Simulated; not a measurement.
Field-gradient calculation, with input and output: Zr₃V₃O (part 3 of 3)

The same run, continued: Zr₃V₃O (Fd-3m, 28 atoms in the cell); DFT, PBE, plane-wave PAW, default files, scalar-relativistic, spin-polarised; cutoff 420 eV, 5×5×5 k-mesh, Fermi–Dirac smearing of 0.05 eV, collinear spins. The structure derives from an entry of the Crystallography Open Database.

Output, continued:
```
  k-point 2 ↑: bands = ["-48.4647", "-48.4411", "-48.4083", "-48.4083", "-48.4026", "-48.3986", "-48.3980", "-48.3980", "-48.3361", "-48.3361", "-48.3268", "-48.3069", "-33.3442", "-33.3096", "-33.2830", "-33.2830", "-33.2693", "-33.2693", "-33.2635", "-33.2469", "-33.2469", "-33.2382", "-33.2301", "-33.2301", "-22.5170", "-22.5170", "-22.5078", "-22.4894", "-22.4457", "-22.4457", "-22.3870", "-22.3870", "-22.3808", "-22.3690", "-22.3316", "-22.3306", "-22.3306", "-22.3113", "-22.3113", "-22.2522",
      "-22.2522", "-22.2494", "-22.2202", "-22.1890", "-22.1890", "-22.1767", "-22.1757", "-22.1757", "-22.1401", "-22.1131", "-22.1131", "-22.0735", "-22.0735", "-22.0516", "-22.0452", "-22.0452", "-22.0254", "-21.9643", "-21.9447", "-21.9447", "-12.2201", "-12.2201", "-12.1411", "-11.7348", "-11.6839", "-11.6839", "-11.6774", "-11.6106", "-11.5651", "-11.5639", "-11.5639", "-11.4551", "-11.4551", "-11.4227", "-11.3913", "-11.3913", "-11.3314", "-11.3079", "-11.3079", "-11.3039",
      "-11.2126", "-11.2126", "-11.1959", "-11.1959", "-11.1938", "-11.1878", "-11.1690", "-11.1690", "-11.1409", "-11.1409", "-11.1390", "-11.0987", "-11.0987", "-11.0714", "-11.0714", "-11.0700", "-5.0845", "-4.7075", "-4.5640", "-4.5640", "7.9866", "7.9866", "8.4410", "8.5008", "8.5008", "8.7029", "8.7951", "8.8302", "8.8302", "9.2027", "9.2027", "9.4941", "10.2829", "10.9927", "12.1605", "12.2186", "12.2186", "12.4914", "12.6438", "12.6438",
      "12.6648", "12.9260", "12.9260", "13.0783", "13.2484", "13.2961", "13.2961", "13.4438", "13.4438", "13.4753", "13.4753", "13.7384", "13.8079", "13.8079", "13.8787", "13.9406", "14.0869", "14.1096", "14.1096", "14.2209", "14.2209", "14.3068", "14.3068", "14.3879", "14.4776", "14.4776", "14.6102", "14.6297", "14.6297", "14.6472", "14.7298", "14.7298", "14.7666", "14.8302", "14.8302", "14.9427", "14.9658", "14.9658", "14.9736", "14.9825",
      "15.1810", "15.1810", "15.3658", "15.3658", "15.3683", "15.5326", "15.5326", "15.5636", "15.6307", "15.7132", "16.1136", "16.1136", "16.2227", "16.2227", "16.5531", "16.5531", "16.5954", "16.6303", "16.6348", "16.6348", "16.7701", "16.7701", "16.8091", "16.8091", "17.0085", "17.1159", "17.2252", "17.2252", "17.2344", "17.2649", "17.3139", "17.3139", "17.4774", "17.4774", "17.5150", "17.5150", "17.5528", "17.6752", "17.6752", "17.6996",
      "17.7348", "17.8552", "17.8552", "17.9793", "18.1865", "18.1865"]
  k-point 9 ↓: bands = ["-48.4590", "-48.4489", "-48.4083", "-48.4083", "-48.4008", "-48.3993", "-48.3980", "-48.3980", "-48.3361", "-48.3361", "-48.3207", "-48.3120", "-33.3339", "-33.3162", "-33.2957", "-33.2925", "-33.2619", "-33.2609", "-33.2581", "-33.2497", "-33.2452", "-33.2368", "-33.2332", "-33.2301", "-22.5171", "-22.5170", "-22.5024", "-22.4943", "-22.4363", "-22.4272", "-22.4160", "-22.3991", "-22.3609", "-22.3514", "-22.3501", "-22.3444", "-22.3177", "-22.3132", "-22.3114", "-22.3088",
      "-22.2459", "-22.2320", "-22.1973", "-22.1871", "-22.1829", "-22.1798", "-22.1795", "-22.1783", "-22.1235", "-22.1147", "-22.0954", "-22.0896", "-22.0711", "-22.0605", "-22.0491", "-22.0464", "-22.0061", "-21.9792", "-21.9452", "-21.9451", "-12.2747", "-12.2624", "-11.9898", "-11.8289", "-11.6558", "-11.6557", "-11.6134", "-11.5992", "-11.5850", "-11.5652", "-11.5302", "-11.5091", "-11.4864", "-11.4334", "-11.3948", "-11.3777", "-11.3356", "-11.3310", "-11.2914", "-11.2713",
      "-11.2658", "-11.2474", "-11.2169", "-11.2093", "-11.1886", "-11.1882", "-11.1634", "-11.1481", "-11.1351", "-11.1246", "-11.1173", "-11.1159", "-11.0979", "-11.0949", "-11.0538", "-11.0445", "-4.9710", "-4.8003", "-4.5777", "-4.5735", "8.0919", "8.2595", "8.2605", "8.5052", "8.5903", "8.6732", "8.7513", "8.7977", "8.9087", "9.0490", "9.2065", "9.2797", "10.6094", "11.0647", "11.5548", "11.7913", "12.4853", "12.6007", "12.6730", "12.8414",
      "12.8578", "12.9801", "13.0179", "13.0644", "13.1954", "13.2181", "13.3243", "13.3399", "13.4394", "13.5232", "13.5647", "13.5791", "13.7459", "13.8153", "13.8221", "13.9277", "14.0073", "14.1032", "14.1060", "14.1585", "14.1608", "14.2181", "14.2769", "14.3311", "14.4941", "14.5078", "14.5463", "14.5703", "14.6469", "14.6749", "14.7231", "14.7780", "14.7928", "14.8033", "14.8668", "14.8768", "14.9377", "15.0393", "15.1444", "15.1864",
      "15.2073", "15.2584", "15.2975", "15.3545", "15.3600", "15.4079", "15.4558", "15.6178", "15.6197", "15.7344", "16.1949", "16.1986", "16.2519", "16.3504", "16.4017", "16.4806", "16.4919", "16.5697", "16.6109", "16.6280", "16.7687", "16.7980", "16.8540", "16.8562", "16.8962", "17.1041", "17.1904", "17.2021", "17.2029", "17.3388", "17.3525", "17.3843", "17.4756", "17.5939", "17.6105", "17.6189", "17.6540", "17.7487", "17.7712", "17.7954",
      "17.9015", "17.9378", "18.0214", "18.0580", "18.0951", "18.1447"]
--- Löwdin populations: 28 sites ---
  site symbol       q [e]    m [muB]
     0     Zr     11.8452     0.0000
     1     Zr     11.8452     0.0000
     2     Zr     11.8452     0.0000
     3     Zr     11.8452     0.0000
     4     Zr     11.8452     0.0000
     5     Zr     11.8452     0.0000
     6     Zr     11.8452     0.0000
     7     Zr     11.8452     0.0000
     8     Zr     11.8452     0.0000
     9     Zr     11.8452     0.0000
    10     Zr     11.8452     0.0000
    11     Zr     11.8452     0.0000
    12      V     12.7783     0.0000
    13      V     12.7783     0.0000
    14      V     12.7783     0.0000
    15      V     12.7783     0.0000
    16      V     12.7342     0.0000
    17      V     12.7342     0.0000
    18      V     12.7342     0.0000
    19      V     12.7342     0.0000
    20      V     12.7342     0.0000
    21      V     12.7342     0.0000
    22      V     12.7342     0.0000
    23      V     12.7342     0.0000
    24      O      6.5702     0.0000
    25      O      6.5702     0.0000
    26      O      6.5702     0.0000
    27      O      6.5702     0.0000
  spilling = 0.007994 (of n_electrons = 324.000000)
```

File populations.tsv:
```
# site	symbol	l	j	q_up	q_dn
# orbitals = lowdin
# n_electrons = 324.000000
# spilling = 0.007994
0	Zr	0_4S	-	0.971672	0.971672
0	Zr	0_5S	-	0.374163	0.374163
0	Zr	1_4P	-	2.989035	2.989035
0	Zr	2_4D	-	1.587729	1.587729
1	Zr	0_4S	-	0.971672	0.971672
1	Zr	0_5S	-	0.374163	0.374163
1	Zr	1_4P	-	2.989035	2.989035
1	Zr	2_4D	-	1.587729	1.587729
2	Zr	0_4S	-	0.971672	0.971672
2	Zr	0_5S	-	0.374163	0.374163
2	Zr	1_4P	-	2.989035	2.989035
2	Zr	2_4D	-	1.587729	1.587729
3	Zr	0_4S	-	0.971672	0.971672
3	Zr	0_5S	-	0.374163	0.374163
3	Zr	1_4P	-	2.989035	2.989035
3	Zr	2_4D	-	1.587729	1.587729
4	Zr	0_4S	-	0.971672	0.971672
4	Zr	0_5S	-	0.374163	0.374163
4	Zr	1_4P	-	2.989035	2.989035
4	Zr	2_4D	-	1.587729	1.587729
5	Zr	0_4S	-	0.971672	0.971672
5	Zr	0_5S	-	0.374163	0.374163
5	Zr	1_4P	-	2.989035	2.989035
5	Zr	2_4D	-	1.587729	1.587729
6	Zr	0_4S	-	0.971672	0.971672
6	Zr	0_5S	-	0.374163	0.374163
6	Zr	1_4P	-	2.989035	2.989035
6	Zr	2_4D	-	1.587729	1.587729
7	Zr	0_4S	-	0.971672	0.971672
7	Zr	0_5S	-	0.374163	0.374163
7	Zr	1_4P	-	2.989035	2.989035
7	Zr	2_4D	-	1.587729	1.587729
8	Zr	0_4S	-	0.971672	0.971672
8	Zr	0_5S	-	0.374163	0.374163
8	Zr	1_4P	-	2.989035	2.989035
8	Zr	2_4D	-	1.587729	1.587729
9	Zr	0_4S	-	0.971672	0.971672
9	Zr	0_5S	-	0.374163	0.374163
9	Zr	1_4P	-	2.989035	2.989035
9	Zr	2_4D	-	1.587729	1.587729
10	Zr	0_4S	-	0.971672	0.971672
10	Zr	0_5S	-	0.374163	0.374163
10	Zr	1_4P	-	2.989035	2.989035
10	Zr	2_4D	-	1.587729	1.587729
11	Zr	0_4S	-	0.971672	0.971672
11	Zr	0_5S	-	0.374163	0.374163
11	Zr	1_4P	-	2.989035	2.989035
11	Zr	2_4D	-	1.587729	1.587729
12	V	0_3S	-	0.992231	0.992231
12	V	0_4S	-	0.399516	0.399515
12	V	1_3P	-	2.993575	2.993575
12	V	2_3D	-	2.003848	2.003837
13	V	0_3S	-	0.992231	0.992231
13	V	0_4S	-	0.399516	0.399515
13	V	1_3P	-	2.993575	2.993575
13	V	2_3D	-	2.003848	2.003837
14	V	0_3S	-	0.992231	0.992231
14	V	0_4S	-	0.399516	0.399515
14	V	1_3P	-	2.993575	2.993575
14	V	2_3D	-	2.003848	2.003837
15	V	0_3S	-	0.992231	0.992231
15	V	0_4S	-	0.399516	0.399515
15	V	1_3P	-	2.993575	2.993575
15	V	2_3D	-	2.003848	2.003837
16	V	0_3S	-	0.992202	0.992202
16	V	0_4S	-	0.396967	0.396967
16	V	1_3P	-	2.994121	2.994121
16	V	2_3D	-	1.983803	1.983795
17	V	0_3S	-	0.992202	0.992202
17	V	0_4S	-	0.396967	0.396967
17	V	1_3P	-	2.994121	2.994121
17	V	2_3D	-	1.983803	1.983795
18	V	0_3S	-	0.992202	0.992202
18	V	0_4S	-	0.396967	0.396967
18	V	1_3P	-	2.994121	2.994121
18	V	2_3D	-	1.983803	1.983795
19	V	0_3S	-	0.992202	0.992202
19	V	0_4S	-	0.396967	0.396967
19	V	1_3P	-	2.994121	2.994121
19	V	2_3D	-	1.983803	1.983795
20	V	0_3S	-	0.992202	0.992202
20	V	0_4S	-	0.396967	0.396967
20	V	1_3P	-	2.994121	2.994121
20	V	2_3D	-	1.983803	1.983795
21	V	0_3S	-	0.992202	0.992202
21	V	0_4S	-	0.396967	0.396967
21	V	1_3P	-	2.994121	2.994121
21	V	2_3D	-	1.983803	1.983795
22	V	0_3S	-	0.992202	0.992202
22	V	0_4S	-	0.396967	0.396967
22	V	1_3P	-	2.994121	2.994121
22	V	2_3D	-	1.983803	1.983795
23	V	0_3S	-	0.992202	0.992202
23	V	0_4S	-	0.396967	0.396967
23	V	1_3P	-	2.994121	2.994121
23	V	2_3D	-	1.983803	1.983795
24	O	0_2S	-	0.848087	0.848087
24	O	1_2P	-	2.436997	2.436997
25	O	0_2S	-	0.848087	0.848087
25	O	1_2P	-	2.436997	2.436997
26	O	0_2S	-	0.848087	0.848087
26	O	1_2P	-	2.436997	2.436997
27	O	0_2S	-	0.848087	0.848087
27	O	1_2P	-	2.436997	2.436997
```

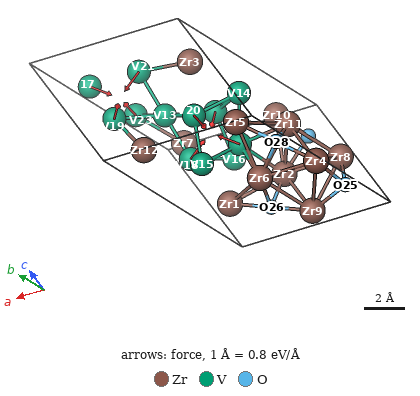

**Figure 1.** Forces on the atoms as red arrows (ball-and-stick view of the cell of the calculation, seen at an oblique angle; atoms are numbered from 1 in the order of the input); the smallest are left out. The largest act on V17, V18, V19, V20, V21, V22 and 2 more (1.07 eV/Å). The geometry is not a stationary point of this energy.

Results in brief:

| quantity | value |
| --- | --- |
| outcome | converged |
| space group (tolerance 0.01 Å) | Fd-3m (227) |
| electrons treated | 324 |
| free energy | −87436.6890 eV |
| Fermi energy | 15.255 eV |
| net moment of the cell | 0.00 μB |
| integrated absolute moment | 0.00 μB |
| pressure | −2.13 GPa |
| field gradient V_zz (10²¹ V/m²) | Zr 2.21, Zr 2.21, Zr 2.21, Zr 2.21, Zr 2.21, Zr 2.21, Zr 2.21, Zr 2.21 (the first 8 of 28 sites) |
| largest force (length of the vector) | 1.073 eV/Å |
| wall time | 3.3 min (CPU time 6.6 min) |
| peak memory | 2.2 GiB |

Remarks:

Warnings of the run: the field gradients leave out spin–orbit coupling; starting moments were lost or changed.

Hardware: 2 threads of Arm Neoverse V2. The host was shared with other jobs. The program was a development build.
